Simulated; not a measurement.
# Geometry relaxation, with input and output: ZnSnP₂ (part 2 of 2)

Continued. System: ZnSnP₂ (8 atoms in the cell). Method: DFT PBEsol, scalar-relativistic, plane waves, PAW, no spin polarisation; cutoff 420 eV, 8×8×8 k-mesh, Gaussian smearing of 0.02 eV. The structure derives from a Materials Project entry.

Geometry of the input (Å; fractional positions):
```
-2.8238  2.8238  5.6622
2.8238  -2.8238  5.6622
2.8238  2.8238  -5.6622
Zn 0.7500  0.2500  0.5000
Zn 0.0000  0.0000  0.0000
Sn 0.2500  0.7500  0.5000
Sn 0.5000  0.5000  0.0000
P  0.3750  0.3536  0.4786
P  0.6464  0.1250  0.0214
P  0.1036  0.6250  0.9786
P  0.8750  0.8964  0.5214
```

```
basis re-selected at this cell: Δ(F+E_penalty+E_count) = +7.682e-4 eV, ΔP = -0.002 GPa vs the last step (what re-selecting the basis moved, of the pressure what is left beyond the Pulay correction that the steps carried, after the strain that the cell walked since its last selection, with what the two solves' SCF thresholds leave and, on support functions, any second-order correction that the steps lacked; it is no measure of the basis error at this ecutwfc). This SCF's stress stands 2.81e-3 GPa from its target on what of the cell is left free (relax.cell.stress_tol is 5.00e-2 GPa) and its largest allowed force component is 3.05e-3 eV/Å (relax.f_tol is 5.00e-3 eV/Å): within both
SCF converged after 7 iterations
Free energy (F): -21422.983433 eV
Harris-Foulkes:  -21422.983433 eV  (|F-HF|=7.28e-12)
Internal energy: -21422.983433 eV  (E = F + TS)
E sigma→0 (E₀):  -21422.983433 eV
Fermi energy:    7.784574 eV
--- Per-component energies (eV) ---
  E_band       = -200.599628
  E_kinetic    = 917.657255
  E_local      = -6333.175567  (includes V_loc(G=0)·N_el)
  E_nonlocal   = 1301.514402
  E_hartree    = 2992.993682
  E_xc         = -1273.069430
  E_vxc        = -541.086504  (∫ρ·V_xc dr)
  E_paw        = -13928.627726  (= ΣΔE_a)
  E_vpaw       = -1531.495924  (= ΣTr[D̂ρ^β])
  E_aug_tail   = -0.000695  (compensation charges beyond the density's cutoff)
  E_ewald      = -5102.624126
  E_core_change = 2.348774  (= ΣΔE_core)
  E_smearing   = -0.000000  (= −TS)
  E_closure    = 0.000000  (closes the sum)
  Σ components = -21422.983433   (vs F -21422.983433, Δ=0.00e0)
--- Forces (eV/Å), atoms counted from 1 ---
  atom   1  Zn     0.00000000     0.00000000     0.00000000
  atom   2  Zn     0.00000000     0.00000000     0.00000000
  atom   3  Sn     0.00000000     0.00000000    -0.00000000
  atom   4  Sn     0.00000000    -0.00000000     0.00000000
  atom   5  P      0.00304796    -0.00000000    -0.00000000
  atom   6  P      0.00000000    -0.00304796     0.00000000
  atom   7  P      0.00000000     0.00304796    -0.00000000
  atom   8  P     -0.00304796    -0.00000000     0.00000000
  max |Σ_I F_I| component: 4.99e-17 eV/Å
--- Stress (GPa, compression-positive) ---
        0.000629      -0.000000      -0.000000
        0.000000       0.000629       0.000000
       -0.000000       0.000000      -0.002815
  P = ⅓ Tr σ = -0.0005 GPa (-0.005 kbar)
--- Band table (eV; the first three rows and the last of 59) ---
  k-point 0: bands = ["-14.1697", "-14.1687", "-14.1687", "-14.1494", "-14.1369", "-14.1369", "-14.1035", "-14.0990", "-14.0935", "-14.0887", "-5.0614", "-2.6295", "-2.6003", "-2.6003", "-0.5574", "0.4447", "0.4447", "0.4473", "0.5318", "0.5644", "0.6297", "0.7322", "0.7915", "0.8282", "0.8282", "0.9932", "2.1307", "3.6862", "3.6862", "3.8246", "3.8798", "4.7776", "4.7776", "7.3721", "7.3864", "7.3864", "8.1824", "8.6241", "8.8691", "10.6538", "10.6538", "10.7843", "11.6838", "11.6838"]
  k-point 1: bands = ["-14.1708", "-14.1684", "-14.1662", "-14.1500", "-14.1382", "-14.1379", "-14.1025", "-14.0985", "-14.0935", "-14.0890", "-4.9516", "-2.7580", "-2.7201", "-2.6213", "-0.4389", "0.3321", "0.4449", "0.4491", "0.5731", "0.5832", "0.6246", "0.6613", "0.7257", "0.8100", "0.8470", "1.1724", "2.1413", "3.5267", "3.5312", "4.0732", "4.3335", "4.6966", "4.9764", "6.1998", "6.9913", "7.3306", "8.8262", "8.9449", "9.6043", "10.6044", "10.6824", "11.1451", "11.4378", "11.4395"]
  k-point 2: bands = ["-14.1709", "-14.1675", "-14.1622", "-14.1516", "-14.1414", "-14.1405", "-14.1003", "-14.0971", "-14.0937", "-14.0897", "-4.6368", "-3.0786", "-2.9662", "-2.6577", "-0.1977", "0.2107", "0.4440", "0.4516", "0.5892", "0.5996", "0.6155", "0.6189", "0.6668", "0.7699", "0.8536", "1.1538", "2.0146", "3.3488", "4.1113", "4.3257", "4.6290", "4.8620", "5.3623", "5.5642", "6.1276", "7.1459", "9.0626", "9.3411", "10.2690", "10.6994", "10.8613", "11.0903", "11.2898", "11.7016"]
  k-point 58: bands = ["-14.1754", "-14.1754", "-14.1595", "-14.1595", "-14.1299", "-14.1299", "-14.1050", "-14.1050", "-14.0874", "-14.0874", "-4.1811", "-4.1811", "-2.6336", "-2.6336", "0.0080", "0.0080", "0.4791", "0.4791", "0.5064", "0.5064", "0.6853", "0.6853", "0.6920", "0.6920", "1.0385", "1.0385", "3.9081", "3.9081", "4.3620", "4.3620", "4.6831", "4.6831", "5.6380", "5.6380", "5.9462", "5.9462", "8.6181", "8.6181", "8.6393", "8.6393", "9.5174", "9.5174", "10.7695", "10.7695"]
--- Relaxed structure (3 steps of the walk, 3 accepted, 1 SCFs on fresh bases) ---
  F+E_penalty+E_count = -21422.98343264 eV   max|allowed force component| = 3.048e-3 eV/Å   (the final SCF, on the basis selected at the relaxed cell)
  cell:  # Å, volume = 178.2626 Å³
    - [-2.8107156459816807, 2.8107156459816807, 5.641133243576714]
    - [2.8107156459816807, -2.8107156459816807, 5.641133243576714]
    - [2.8107156459816807, 2.8107156459816807, -5.641133243576714]
  atoms:
    - { symbol: Zn, position: [0.75, 0.25, 0.5] }
    - { symbol: Zn, position: [3.839581769558026e-20, -9.598954423895086e-20, -5.759372654337062e-20] }
    - { symbol: Sn, position: [0.25, 0.75, 0.5] }
    - { symbol: Sn, position: [0.5, 0.5, -5.75937265433702e-20] }
    - { symbol: P, position: [0.375, 0.3504865994253347, 0.4754865994253347] }
    - { symbol: P, position: [0.6495134005746652, 0.125, 0.02451340057466528] }
    - { symbol: P, position: [0.10048659942533464, 0.625, 0.9754865994253347] }
    - { symbol: P, position: [0.875, 0.8995134005746652, 0.5245134005746653] }
```

Trajectory as extended XYZ (Å, eV, eV/Å), 4 frames, from step=1 to step=4:
```
8
Lattice="-2.8238 2.8238 5.6622 2.8238 -2.8238 5.6622 2.8238 2.8238 -5.6622" Properties=species:S:1:pos:R:3:forces:R:3 step=1 energy=-21422.97250 pressure_GPa=-0.80
Zn    0.0000    2.8238    2.8311    0.0000   0.0000   0.0000
Zn    0.0000    0.0000    0.0000    0.0000   0.0000   0.0000
Sn    2.8238    0.0000    2.8311    0.0000   0.0000   0.0000
Sn    0.0000    0.0000    5.6622    0.0000   0.0000   0.0000
P     1.2911    1.4119    1.4155   -0.1450   0.0000   0.0000
P    -1.4119    1.5326    4.2466    0.0000   0.1450   0.0000
P     4.2356    1.2911   -1.4155    0.0000  -0.1450   0.0000
P     1.5326    1.4119    7.0777    0.1450   0.0000   0.0000
8
Lattice="-2.8162 2.8162 5.6436 2.8162 -2.8162 5.6436 2.8162 2.8162 -5.6436" Properties=species:S:1:pos:R:3:forces:R:3 step=2 energy=-21422.98237 pressure_GPa=-0.26
Zn    0.0000    2.8162    2.8218    0.0000   0.0000   0.0000
Zn    0.0000    0.0000    0.0000    0.0000   0.0000   0.0000
Sn    2.8162    0.0000    2.8218    0.0000   0.0000   0.0000
Sn    0.0000    0.0000    5.6436    0.0000   0.0000   0.0000
P     1.2777    1.4081    1.4109   -0.0632   0.0000   0.0000
P    -1.4081    1.5385    4.2327    0.0000   0.0632   0.0000
P     4.2243    1.2777   -1.4109    0.0000  -0.0632   0.0000
P     1.5385    1.4081    7.0546    0.0632   0.0000   0.0000
8
Lattice="-2.8107 2.8107 5.6411 2.8107 -2.8107 5.6411 2.8107 2.8107 -5.6411" Properties=species:S:1:pos:R:3:forces:R:3 step=3 energy=-21422.98420 pressure_GPa=0.00
Zn    0.0000    2.8107    2.8206    0.0000   0.0000   0.0000
Zn    0.0000    0.0000    0.0000    0.0000   0.0000   0.0000
Sn    2.8107    0.0000    2.8206    0.0000   0.0000   0.0000
Sn    0.0000    0.0000    5.6411    0.0000   0.0000   0.0000
P     1.2676    1.4054    1.4103    0.0031   0.0000   0.0000
P    -1.4054    1.5432    4.2309    0.0000  -0.0031   0.0000
P     4.2161    1.2676   -1.4103    0.0000   0.0031   0.0000
P     1.5432    1.4054    7.0514   -0.0031   0.0000   0.0000
8
Lattice="-2.8107 2.8107 5.6411 2.8107 -2.8107 5.6411 2.8107 2.8107 -5.6411" Properties=species:S:1:pos:R:3:forces:R:3 step=4 energy=-21422.98343 pressure_GPa=-0.00
Zn    0.0000    2.8107    2.8206    0.0000   0.0000   0.0000
Zn    0.0000    0.0000    0.0000    0.0000   0.0000   0.0000
Sn    2.8107    0.0000    2.8206    0.0000   0.0000   0.0000
Sn    0.0000    0.0000    5.6411    0.0000   0.0000   0.0000
P     1.2676    1.4054    1.4103    0.0030   0.0000   0.0000
P    -1.4054    1.5432    4.2309    0.0000  -0.0030   0.0000
P     4.2161    1.2676   -1.4103    0.0000   0.0030   0.0000
P     1.5432    1.4054    7.0514   -0.0030   0.0000   0.0000
```

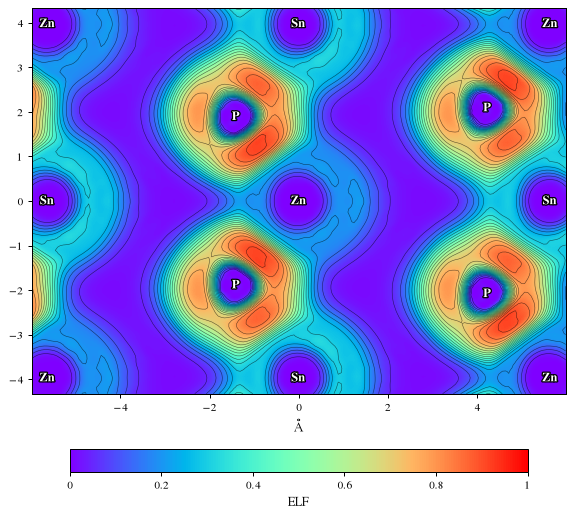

Figure 1. Electron localisation function on the (110) plane of the conventional cell. Zn–P (2.36 Å): the ELF is about 0.65 at the midpoint. Sn–P (2.52 Å): the ELF is about 0.65 at the midpoint. In a PAW calculation such maps are meaningful between the atoms, not at the nuclei.

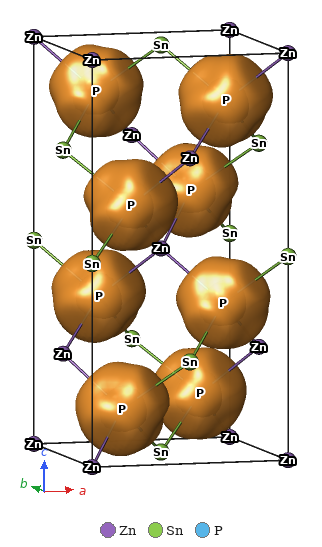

Figure 2. Isosurface of the electron localisation function at 0.65 (orange), seen slightly off an axis. Core shells and regions of very low density are left out. Sticks mark near contacts. The outline is the cell set on symmetry axes. Values along some short contacts: Zn–P (2.36 Å): the ELF is about 0.65 at the midpoint. Sn–P (2.52 Å): the ELF is about 0.65 at the midpoint.

Key numbers:

```json
{"quantity": "outcome", "value": "converged"}
{"quantity": "space group (tolerance 0.01 Å)", "value": "I-42d (122)"}
{"quantity": "electrons treated", "value": "72"}
{"quantity": "free energy", "value": "−21422.9834 eV"}
{"quantity": "Fermi energy", "value": "7.785 eV"}
{"quantity": "gap on the k-point mesh", "value": "0.80 eV"}
{"quantity": "pressure", "value": "0.00 GPa"}
{"quantity": "final volume", "value": "178.26 Å³"}
{"quantity": "largest force (length of the vector) at the end", "value": "0.003 eV/Å"}
{"quantity": "final cell", "value": "a = 6.901 Å, b = 6.901 Å, c = 6.901 Å, α = 131.93°, β = 131.93°, γ = 70.34°"}
{"quantity": "wall time", "value": "52 s (CPU time 3.4 min)"}
{"quantity": "peak memory", "value": "0.77 GiB"}
```
